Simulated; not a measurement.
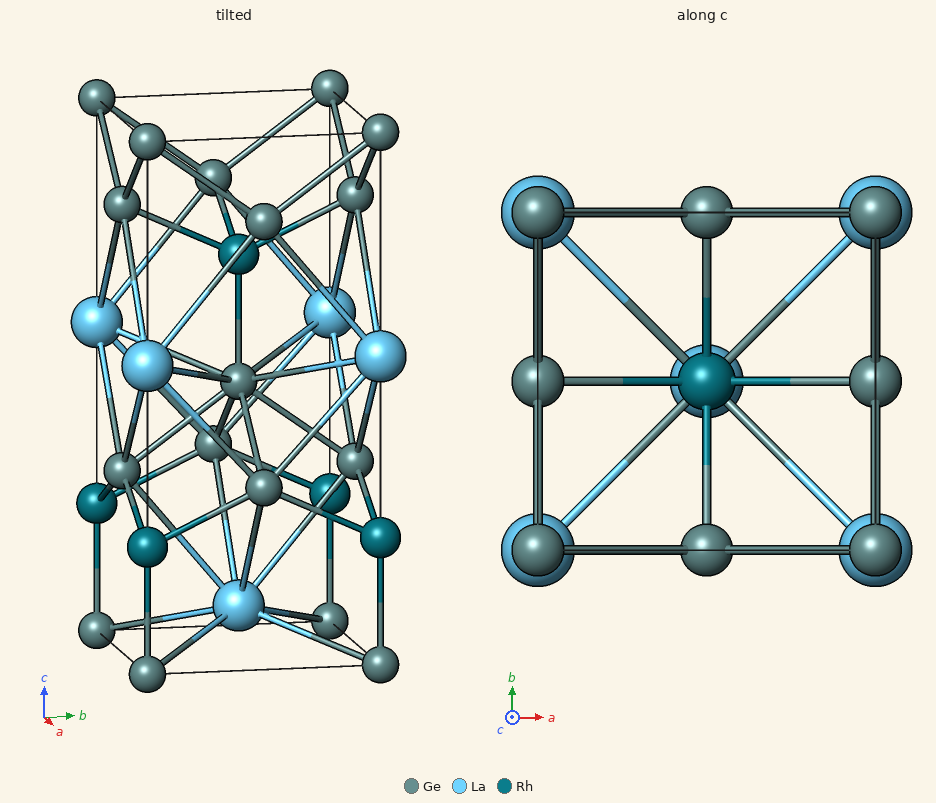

A ball-and-stick rendering, viewed slightly off an axis and along the c axis. Lines trace the edges of the conventional unit cell.

LaGe₃Rh, space group I4mm (No. 107), a = 4.465 Å, b = 4.465 Å, c = 10.150 Å, α = 90.00°, β = 90.00°, γ = 90.00°. The cell started as a structure listed in the Materials Project. Earlier steps of the study may have refined or changed the cell and positions. It was run through an electronic-structure code as a DFT input.

This one geometry was computed with an electronic-structure code (DFT, plane waves, PAW) at five levels of theory: PBE, r2SCAN, PBEsol, LDA and PBE with spin-orbit coupling.

> Which level gives the highest pressure at this volume, and what does that say about its equilibrium volume?

Highest: PBE (0.0 GPa) and PBE with spin-orbit coupling (0.0 GPa), which points to the largest equilibrium volume. Lowest, with the smallest volume: LDA (-6.8 GPa). Levels within 0.5 GPa of each other can't be told apart.

> How does the band gap change with the level of theory?

All levels give a metal.

> Collect the results in a table.

| level | cutoff (eV) | k-mesh of the run's cell | gap (eV) | pressure (GPa) |
| --- | --- | --- | --- | --- |
| PBE | 420 | 10×10×10 | metal | 0.0 |
| r2SCAN | 500 | 10×10×10 | metal | -2.0 |
| PBEsol | 420 | 10×10×10 | metal | -4.4 |
| LDA | 420 | 10×10×10 | metal | -6.8 |
| PBE with spin-orbit coupling | 420 | 10×10×10 | metal | 0.0 |

Gaps are taken on the k-mesh, the band path or extra points of each run.

Wall time of the runs with 5 atoms in the input: PBEsol single point, 29 s; LDA single point, 30 s; r2SCAN single point, 63 s; PBE single point, 2.4 min; PBE single point with spin-orbit coupling, 4.2 min. They ran on 4 threads of Arm Neoverse N1. Launch command: `dft run input.yaml --threads 4 --pin off --max-ram 7168MiB --backend cpu --events-out ev --progress --plain --runs-dir out`. Each time covers all that its run computed. The hosts were shared with other jobs. The program was a development build.
